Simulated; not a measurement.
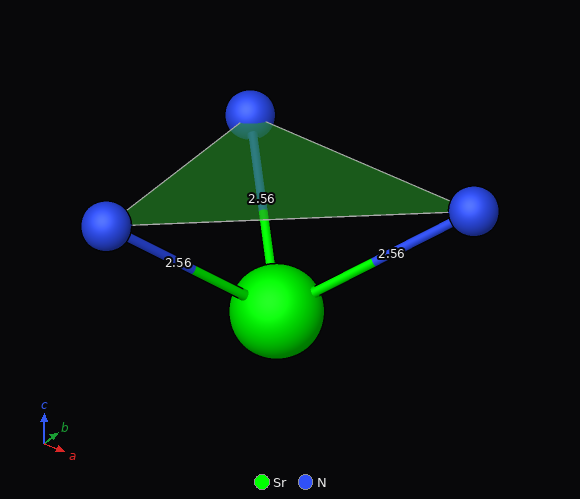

Coordination of Sr in Sr₂N (R-3m); bond lengths in Å. Continuous shape measures are computed against ideal polyhedra (0 is ideal; above about 3 the distortion is strong). Source: the geometry relaxed at fixed volume with DFT PBEsol, scalar-relativistic, plane waves, PAW.

What geometry does the central atom have?

SrN3: a slightly distorted trigonal pyramid (coordination number 3, S = 0.12; next best trigonal plane, S = 9.0).

Cost: the PBEsol fixed-volume relaxation behind this (3 atoms in its input) needed 20 s on 4 threads (processor not recorded). The program was a development build.
